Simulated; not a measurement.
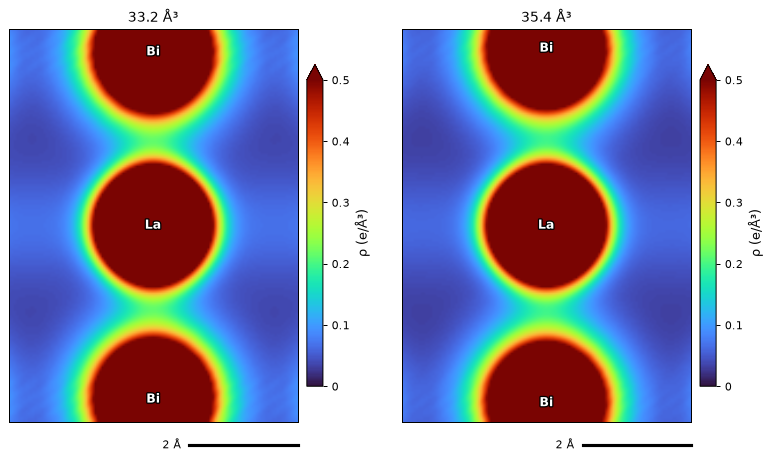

LaBi. The valence electron density of cells scaled evenly to different volumes (given per atom above each panel), on the (011̄) plane of each (indices in the axes of the cell below), at one length scale and on one colour scale.

These are results of Kohn-Sham DFT of a periodic cell, PBE, built-in PAW, not measurements.

The largest cell:

```
CELL_PARAMETERS angstrom
0.00000 3.28250 3.28250
3.28250 0.00000 3.28250
3.28250 3.28250 0.00000
ATOMIC_POSITIONS crystal
Bi 0.50000 0.50000 0.50000
La 0.00000 0.00000 0.00000
```

| volume (Å³/atom) | La–Bi contact in the plane (Å) | ρ at its midpoint (e/Å³) | pressure (GPa) | 
| --- | --- | --- | --- |
| 33.25 | 3.215 | 0.216 | 6.3 | 
| 33.95 | 3.238 | ? | ? | 
| 35.37 | 3.282 | 0.197 | 2.3 | 

Q: What values belong in the row with question marks?

A: Over the known rows ln ρ falls by 1.37 per Å of La–Bi distance (the line through the two), which gives 0.209 e/Å³ at 3.238 Å; the calculation gives 0.209 e/Å³. For the pressure, a straight line in volume between the neighbouring rows gives 5.0 GPa; the calculation gives 4.8.

Time and hardware: 3 timed runs behind this (PBE single point; inputs of 2 atoms) took 2 to 2.1 s of wall time each, on one thread of Intel Xeon at 2.3 GHz. Launch command: `dft run input.yaml --threads 1 --pin off --max-ram 3584MiB --backend cpu --events-out ev --progress --plain --runs-dir out`. The hosts were shared, so the times are rough. The program was a development build.
